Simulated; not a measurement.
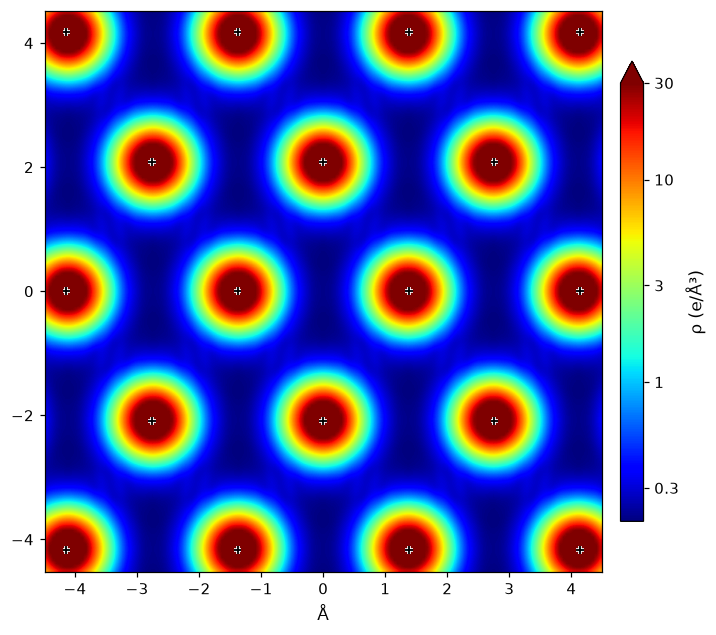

The valence pseudo-density on a plane through atoms (crosses mark nuclei in the plane).

Level of theory: DFT PBE, scalar-relativistic, plane waves, PAW.

Candidates:
A. Cu, a = 2.95 Å, b = 2.95 Å, c = 2.76 Å, α = 90.00°, β = 90.00°, γ = 90.00°. Space group I4/mmm; a structure from a database of computed crystals, not necessarily the ambient phase; computed without spin polarisation.
B. Si₃₂F (cell charge −1, with a compensating background) (cell with a defect), a = 9.47 Å, b = 9.47 Å, c = 9.47 Å, α = 109.47°, β = 109.47°, γ = 109.47°. 

Question: Which system is this?

Answer: Candidate A: Cu on the (110) plane of the conventional cell, which holds Cu. Cu–Cu (2.50 Å): ρ is about 0.28 e/Å³ halfway. Cu–Cu (2.76 Å): the density is about 0.22 e/Å³ at the midpoint.

Wall-clock times: PBE cell relaxation, 54 s on one thread of Arm Neoverse V2; PBE relaxation (33 atoms), 74 s on 4 threads of AMD EPYC 9R14 (Zen 4). This isn't a like-for-like benchmark. The hosts were shared, and the program was a development build.
